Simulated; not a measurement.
Consider Te$_{2}$Mo.

```
Mo Te
1.0
     3.48563    0.00000    0.00000
    -1.74282    3.01865    0.00000
     0.00000    0.00000   13.84425
Mo Te
2 4
Direct
  0.33333 0.66667 0.75000
  0.66667 0.33333 0.25000
  0.33333 0.66667 0.12100
  0.66667 0.33333 0.62100
  0.33333 0.66667 0.37900
  0.66667 0.33333 0.87900
```

Space group P6₃/mmc; not relaxed (largest force 0.6 eV/Å); computed pressure about 6 GPa in this cell; computed without spin polarisation.

All numbers below come from DFT, PAW plane waves, PBE.

What can the converged valence pseudo-density and electron localisation function tell about the bonding?

Answer. Te–Mo (2.69 Å): the density is about 0.47 e/Å³ at the midpoint; the ELF is about 0.55 at the midpoint.
Bader's partition of the density gives Mo +0.57 and Te −0.29 e.

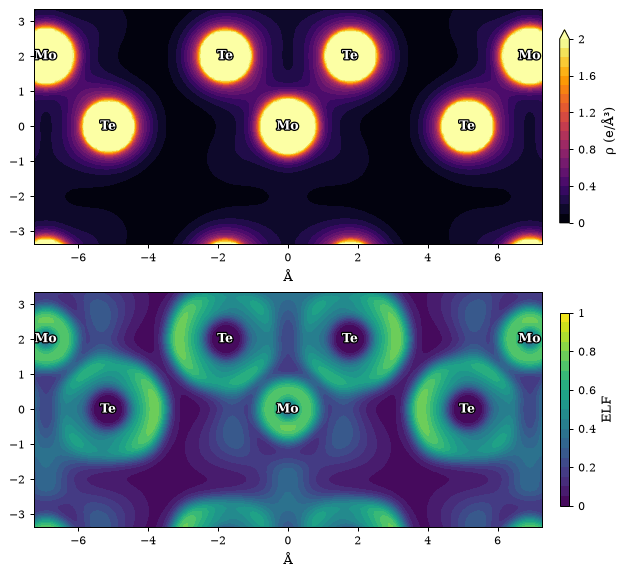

Computed valence pseudo-density and electron localisation function on the (110) plane of the conventional cell, in this order. 

Core electrons are frozen (PAW), and the valence fields are smoothed inside the atomic spheres.

Cost: the run behind this (6 atoms in its input) took 76 s (wall time) on one thread of Arm Neoverse V1, with a peak memory of 0.62 GiB. Launch command: `dft run input.yaml --threads 1 --pin off --max-ram 2560MiB --backend cpu --events-out ev --progress --plain --runs-dir out`. The host was shared, and the program was a development build.
